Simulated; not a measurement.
System: HfO₂, space group P2_1/c (No. 14).

Input of the run:
```
crystal:
  lattice:
    - [5.1612523781, 0.0, -0.0158203136]
    - [0.0, 5.2117165615, 0.0]
    - [-0.8820380115, 0.0, 5.2792319903]
  atoms:
    - { symbol: Hf, position: [0.2757357002, 0.0428879603, 0.2083677548] }
    - { symbol: Hf, position: [0.7242642998, 0.5428879603, 0.2916322452] }
    - { symbol: Hf, position: [0.7242642998, 0.9571120397, 0.7916322452] }
    - { symbol: Hf, position: [0.2757357002, 0.4571120397, 0.7083677548] }
    - { symbol: O, position: [0.4491716144, 0.7571962586, 0.4766240511] }
    - { symbol: O, position: [0.5508283856, 0.2571962586, 0.0233759489] }
    - { symbol: O, position: [0.5508283856, 0.2428037414, 0.5233759489] }
    - { symbol: O, position: [0.4491716144, 0.7428037414, 0.9766240511] }
    - { symbol: O, position: [0.0671099919, 0.3285719981, 0.3485042444] }
    - { symbol: O, position: [0.9328900081, 0.8285719981, 0.1514957556] }
    - { symbol: O, position: [0.9328900081, 0.6714280019, 0.6514957556] }
    - { symbol: O, position: [0.0671099919, 0.1714280019, 0.8485042444] }
basis:
  ecutwfc: 420
kpoints:
  mp_grid: { grid: [6, 6, 6] }
hamiltonian:
  xc: pbe
scf:
  occupations: { method: fixed }
output:
  eigenvalues: true
phonons:
  method: dfpt
  dielectric: true
  rigid_motions: translations
```

Command:
```bash
dft run input.yaml --threads 4 --pin off --max-ram 12288MiB --backend cpu --events-out ev --progress --plain --runs-dir out
```

Calculation: optical phonons of an insulator on the approach to the zone centre along x, y and z with the field of polar modes, imaginary frequencies are negative; plane waves with PAW datasets. Level: PBE, no spin polarisation.

```json
{"setting": "wave cutoff", "value": "420 eV"}
{"setting": "k mesh", "value": "6×6×6"}
{"setting": "occupations", "value": "fixed"}
{"setting": "pressure", "value": "0 GPa"}
```

Predict the polar optical modes, transverse and longitudinal, for each direction of approach to the zone centre.

Along x the polar lines lie at 172.5, 230.0, 234.6, 246.1, 313.5, 317.4, 357.0, 388.6, 427.5, 482.9, 569.8, 592.8, 767.9 cm⁻¹; along y the polar lines lie at 211.2, 296.9, 313.5, 359.4, 458.9, 483.9, 540.5, 699.6, 708.6 cm⁻¹; along z the polar lines lie at 172.5, 212.7, 246.1, 301.6, 317.4, 336.7, 388.6, 474.5, 482.9, 569.8, 619.4, 701.9 cm⁻¹ (lines above 2 % of the strongest).

```json
{"at": "x", "frequency (cm⁻¹)": "107.4", "dipole strength ((D/Å)²/amu)": "0"}
{"at": "x", "frequency (cm⁻¹)": "121.2", "dipole strength ((D/Å)²/amu)": "0"}
{"at": "x", "frequency (cm⁻¹)": "122.3", "dipole strength ((D/Å)²/amu)": "0.07"}
{"at": "x", "frequency (cm⁻¹)": "122.6", "dipole strength ((D/Å)²/amu)": "0"}
{"at": "x", "frequency (cm⁻¹)": "140.8", "dipole strength ((D/Å)²/amu)": "0"}
{"at": "x", "frequency (cm⁻¹)": "157.2", "dipole strength ((D/Å)²/amu)": "0"}
{"at": "x", "frequency (cm⁻¹)": "172.5", "dipole strength ((D/Å)²/amu)": "2"}
{"at": "x", "frequency (cm⁻¹)": "230.0", "dipole strength ((D/Å)²/amu)": "3.8"}
{"at": "x", "frequency (cm⁻¹)": "231.9", "dipole strength ((D/Å)²/amu)": "0"}
{"at": "x", "frequency (cm⁻¹)": "234.6", "dipole strength ((D/Å)²/amu)": "2.16"}
{"at": "x", "frequency (cm⁻¹)": "242.6", "dipole strength ((D/Å)²/amu)": "0"}
{"at": "x", "frequency (cm⁻¹)": "246.1", "dipole strength ((D/Å)²/amu)": "18.5"}
{"at": "x", "frequency (cm⁻¹)": "297.9", "dipole strength ((D/Å)²/amu)": "0"}
{"at": "x", "frequency (cm⁻¹)": "313.5", "dipole strength ((D/Å)²/amu)": "31"}
{"at": "x", "frequency (cm⁻¹)": "317.4", "dipole strength ((D/Å)²/amu)": "31.2"}
{"at": "x", "frequency (cm⁻¹)": "322.2", "dipole strength ((D/Å)²/amu)": "0"}
{"at": "x", "frequency (cm⁻¹)": "357.0", "dipole strength ((D/Å)²/amu)": "42.3"}
{"at": "x", "frequency (cm⁻¹)": "357.7", "dipole strength ((D/Å)²/amu)": "0"}
{"at": "x", "frequency (cm⁻¹)": "374.3", "dipole strength ((D/Å)²/amu)": "0"}
{"at": "x", "frequency (cm⁻¹)": "388.6", "dipole strength ((D/Å)²/amu)": "32.9"}
{"at": "x", "frequency (cm⁻¹)": "427.5", "dipole strength ((D/Å)²/amu)": "11.8"}
{"at": "x", "frequency (cm⁻¹)": "472.5", "dipole strength ((D/Å)²/amu)": "0"}
{"at": "x", "frequency (cm⁻¹)": "482.9", "dipole strength ((D/Å)²/amu)": "12.2"}
{"at": "x", "frequency (cm⁻¹)": "492.0", "dipole strength ((D/Å)²/amu)": "0"}
{"at": "x", "frequency (cm⁻¹)": "521.9", "dipole strength ((D/Å)²/amu)": "0"}
{"at": "x", "frequency (cm⁻¹)": "542.3", "dipole strength ((D/Å)²/amu)": "0"}
{"at": "x", "frequency (cm⁻¹)": "569.8", "dipole strength ((D/Å)²/amu)": "11.7"}
{"at": "x", "frequency (cm⁻¹)": "592.8", "dipole strength ((D/Å)²/amu)": "35.6"}
{"at": "x", "frequency (cm⁻¹)": "598.5", "dipole strength ((D/Å)²/amu)": "0"}
{"at": "x", "frequency (cm⁻¹)": "624.4", "dipole strength ((D/Å)²/amu)": "0.013"}
{"at": "x", "frequency (cm⁻¹)": "633.1", "dipole strength ((D/Å)²/amu)": "0"}
{"at": "x", "frequency (cm⁻¹)": "739.8", "dipole strength ((D/Å)²/amu)": "0"}
{"at": "x", "frequency (cm⁻¹)": "767.9", "dipole strength ((D/Å)²/amu)": "61.4"}
{"at": "y", "frequency (cm⁻¹)": "107.4", "dipole strength ((D/Å)²/amu)": "0"}
{"at": "y", "frequency (cm⁻¹)": "121.2", "dipole strength ((D/Å)²/amu)": "0"}
{"at": "y", "frequency (cm⁻¹)": "122.5", "dipole strength ((D/Å)²/amu)": "0.003"}
{"at": "y", "frequency (cm⁻¹)": "122.6", "dipole strength ((D/Å)²/amu)": "0"}
{"at": "y", "frequency (cm⁻¹)": "140.8", "dipole strength ((D/Å)²/amu)": "0"}
{"at": "y", "frequency (cm⁻¹)": "157.2", "dipole strength ((D/Å)²/amu)": "0"}
{"at": "y", "frequency (cm⁻¹)": "175.8", "dipole strength ((D/Å)²/amu)": "0.068"}
{"at": "y", "frequency (cm⁻¹)": "211.2", "dipole strength ((D/Å)²/amu)": "18.1"}
{"at": "y", "frequency (cm⁻¹)": "231.9", "dipole strength ((D/Å)²/amu)": "0"}
{"at": "y", "frequency (cm⁻¹)": "234.4", "dipole strength ((D/Å)²/amu)": "1.11"}
{"at": "y", "frequency (cm⁻¹)": "242.6", "dipole strength ((D/Å)²/amu)": "0"}
{"at": "y", "frequency (cm⁻¹)": "265.7", "dipole strength ((D/Å)²/amu)": "0.482"}
{"at": "y", "frequency (cm⁻¹)": "296.9", "dipole strength ((D/Å)²/amu)": "68.6"}
{"at": "y", "frequency (cm⁻¹)": "297.9", "dipole strength ((D/Å)²/amu)": "0"}
{"at": "y", "frequency (cm⁻¹)": "313.5", "dipole strength ((D/Å)²/amu)": "28.8"}
{"at": "y", "frequency (cm⁻¹)": "322.2", "dipole strength ((D/Å)²/amu)": "0"}
{"at": "y", "frequency (cm⁻¹)": "351.3", "dipole strength ((D/Å)²/amu)": "0.986"}
{"at": "y", "frequency (cm⁻¹)": "357.7", "dipole strength ((D/Å)²/amu)": "0"}
{"at": "y", "frequency (cm⁻¹)": "359.4", "dipole strength ((D/Å)²/amu)": "36"}
{"at": "y", "frequency (cm⁻¹)": "374.3", "dipole strength ((D/Å)²/amu)": "0"}
{"at": "y", "frequency (cm⁻¹)": "458.9", "dipole strength ((D/Å)²/amu)": "2.89"}
{"at": "y", "frequency (cm⁻¹)": "472.5", "dipole strength ((D/Å)²/amu)": "0"}
{"at": "y", "frequency (cm⁻¹)": "483.9", "dipole strength ((D/Å)²/amu)": "21.8"}
{"at": "y", "frequency (cm⁻¹)": "492.0", "dipole strength ((D/Å)²/amu)": "0"}
{"at": "y", "frequency (cm⁻¹)": "521.9", "dipole strength ((D/Å)²/amu)": "0"}
{"at": "y", "frequency (cm⁻¹)": "540.5", "dipole strength ((D/Å)²/amu)": "6.19"}
{"at": "y", "frequency (cm⁻¹)": "542.3", "dipole strength ((D/Å)²/amu)": "0"}
```
(the first 60 of 99 rows)

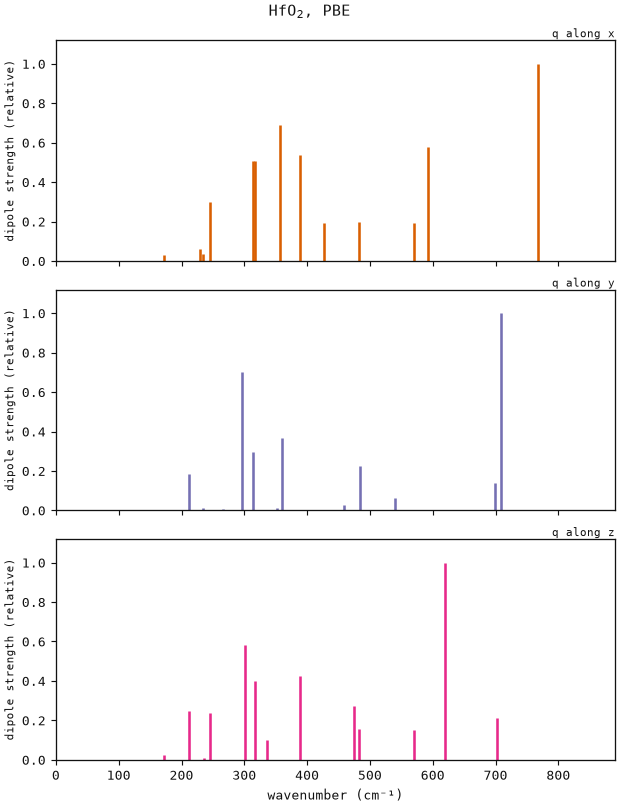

Each panel is scaled to its strongest line.

Timing: the PBE phonon run behind this needed 18 min on 4 threads of Intel Xeon Platinum 8259CL (Skylake/Cascade Lake), with a peak memory of 5.3 GiB. The host was shared, and the program was a development build.
